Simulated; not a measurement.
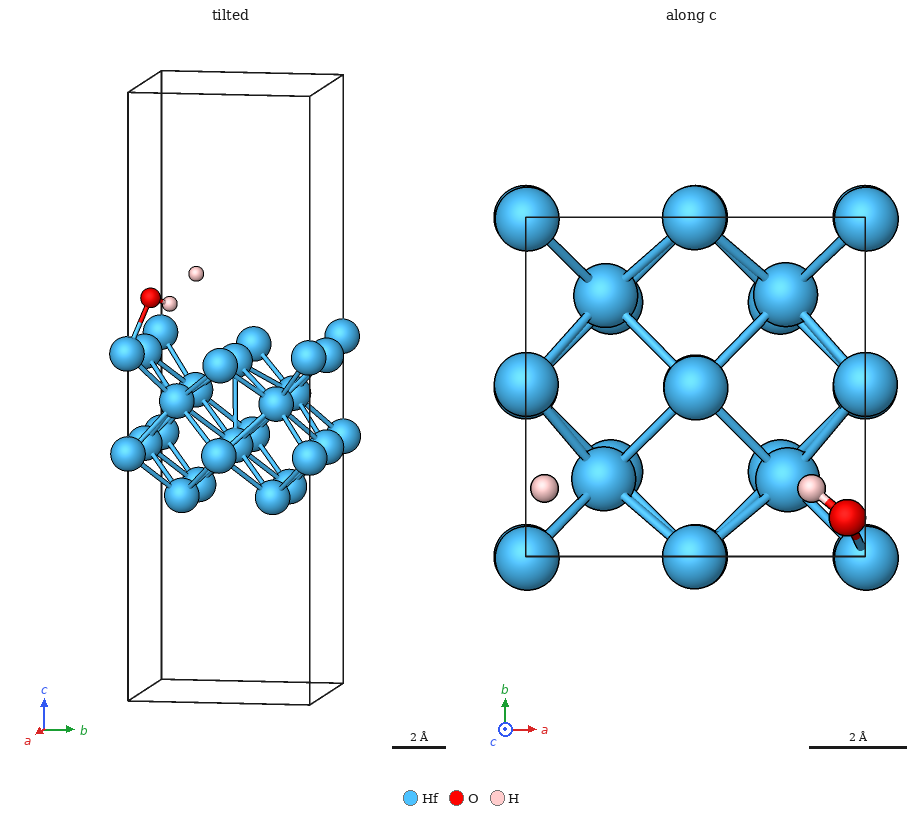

The figure gives a ball-and-stick picture of the atoms, viewed slightly off an axis and along the c axis. The parallelepiped is the simulation cell.

This is Hf16H2O. Counting shared atoms by their share gives 16 Hf, 2 H, 1 O, or 19 atoms.

The structure was taken from a structure as deposited in the Crystallography Open Database, from which, or from its relaxed cell, a slab was cut and an adsorbate added. The atoms were relaxed in a fixed cell with the program, DFT PBE+D3(BJ), scalar-relativistic, plane waves, PAW, but for eight held in place.

Some atoms were held in place while the others relaxed, and force components of up to 1.5 eV/Å remain on the held ones.

Run time: the PBE+D3(BJ) relaxation behind this (19 atoms in its input) needed 3.9 min (wall time) on 4 threads of AMD EPYC 9R45 (Zen 5), with a peak memory of 5.3 GiB. The host was shared, and the program was a development build.
